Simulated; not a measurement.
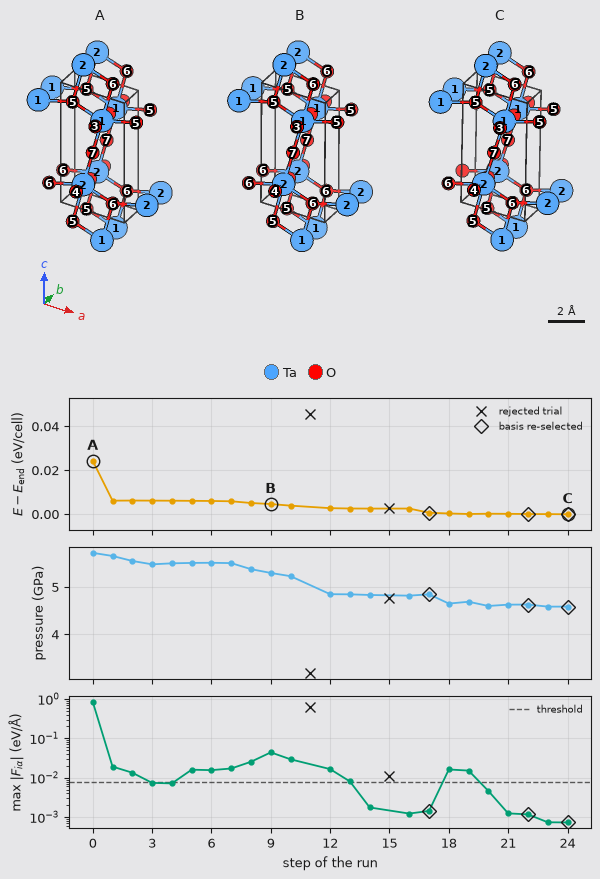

Frames of a relaxation of solid Ta2O5 (set up in P2/m), marked on the history of the run. The picture is a ball-and-stick view of the cell of the calculation, seen slightly off an axis.

Case: biaxial strain in the a-b plane of -1.5 %; c and atoms relaxed.

All numbers below come from an electronic-structure code, DFT PBEsol, scalar-relativistic, plane waves, PAW.

Input
```yaml
crystal:
  lattice:
    - [3.7818857709, 0.0, 0.0]
    - [0.0, 3.8019272311, 0.0]
    - [-1.8823128131, 0.0, 6.5623887496]
  atoms:
    - { symbol: Ta, position: [0.6463656831, 0.0, 0.7921547341] }
    - { symbol: Ta, position: [0.3536343169, 0.0, 0.2078452659] }
    - { symbol: O, position: [0.6505452051, 0.5, 0.7990690543] }
    - { symbol: O, position: [0.3494547949, 0.5, 0.2009309457] }
    - { symbol: O, position: [0.185502016, 0.0, 0.8702948235] }
    - { symbol: O, position: [0.814497984, 0.0, 0.1297051765] }
    - { symbol: O, position: [0.5, 0.0, 0.5] }
basis:
  ecutwfc: 420
kpoints:
  mp_grid: { grid: [8, 8, 4] }
hamiltonian:
  xc: pbesol
scf:
  occupations: { method: gaussian, width: 0.02 }
output:
  forces: true
  stress: true
  eigenvalues: true
relax:
  adjacent_minimum: "off"
  f_tol: 0.008
  max_steps: 40
  cell: { stress_tol: 0.015, fix: [a, b, gamma] }
```

Run as
```bash
dft run input.yaml --threads 2 --pin off --max-ram 5120MiB --backend cpu --events-out ev --progress --plain --runs-dir out
```

> What happens along the run?

Over 19 accepted moves (24 points after the start) the energy falls by 24.3 meV per cell of the calculation. The largest force component goes from 0.84 to 0.00073 eV/Å. Pressure: 5.73 GPa at the start and 4.59 GPa at the end. The line search rejected the trial steps at points 11, 15 of the run, counted from 0. The SCF was repeated 3 times at an unchanged geometry on a basis and grid sized afresh for the cell, which shifted the energy by 1.9 meV per cell of the calculation at most. The largest moves relative to the cell, 0.18 Å, are those of O3 and O4. O3 goes roughly along +a. By element the largest moves are O 0.18 Å, Ta 0.03 Å. The drawn cell changes as follows: a unchanged at 3.782 Å, b unchanged at 3.802 Å, c 6.827 → 6.757 Å (−1.0 %), β 106.0° → 103.6°; the volume changes by +0.1 %. Some distances before and after: Ta1–Ta2 3.320 → 3.393 Å, Ta1–O5 1.960 → 2.013 Å, Ta1–O5 (another image) 1.958 → 1.932 Å, Ta1–O7 1.917 → 1.902 Å. Among the angles between lasting bonds that change: O3–Ta1–O3 177.3° → 170.8°, Ta1–O3–Ta1 177.3° → 170.8°, O5–Ta1–O7 105.3° → 109.7°. The space group stays P2/m (No. 10). Energy changes below include the shifts from bases selected anew. From step 0 to 9: O atoms move most (0.07 Å), energy −19.7 meV per cell of the calculation. From step 9 to 24: O atoms move most (0.11 Å), energy −4.6 meV per cell of the calculation.

```csv
step,"E − E(0), meV/atom","largest force component, eV/Å","pressure, GPa","volume, Å³/atom",note
0,0.00,0.8413,5.73,13.480,
1,-2.59,0.0192,5.66,13.484,
2,-2.58,0.0134,5.55,13.489,
3,-2.59,0.0074,5.48,13.492,
4,-2.59,0.0072,5.50,13.491,
5,-2.60,0.0160,5.51,13.490,
6,-2.61,0.0156,5.52,13.490,
7,-2.63,0.0172,5.51,13.491,
8,-2.74,0.0255,5.38,13.493,
9,-2.81,0.0440,5.30,13.492,
10,-2.91,0.0293,5.23,13.492,
11,3.06,0.6364,3.18,13.481,rejected
12,-3.08,0.0166,4.85,13.494,
13,-3.10,0.0080,4.85,13.492,
14,-3.10,0.0018,4.83,13.491,
15,-3.10,0.0109,4.78,13.493,rejected
16,-3.10,0.0012,4.82,13.492,
17,-3.37,0.0014,4.85,13.492,"same geometry, new basis"
18,-3.42,0.0162,4.65,13.493,
19,-3.46,0.0152,4.69,13.486,
20,-3.44,0.0046,4.60,13.492,
21,-3.44,0.0012,4.63,13.490,
22,-3.46,0.0012,4.63,13.490,"same geometry, new basis"
23,-3.46,0.0007,4.59,13.489,
24,-3.47,0.0007,4.59,13.489,"same geometry, new basis"
```

Timing: the PBEsol cell relaxation behind this (7 atoms in its input) took 2.3 min of wall time on 2 threads of Intel Xeon Platinum 8488C (Sapphire Rapids), with a peak memory of 0.6 GiB. The host was shared with other jobs. The program was a development build.
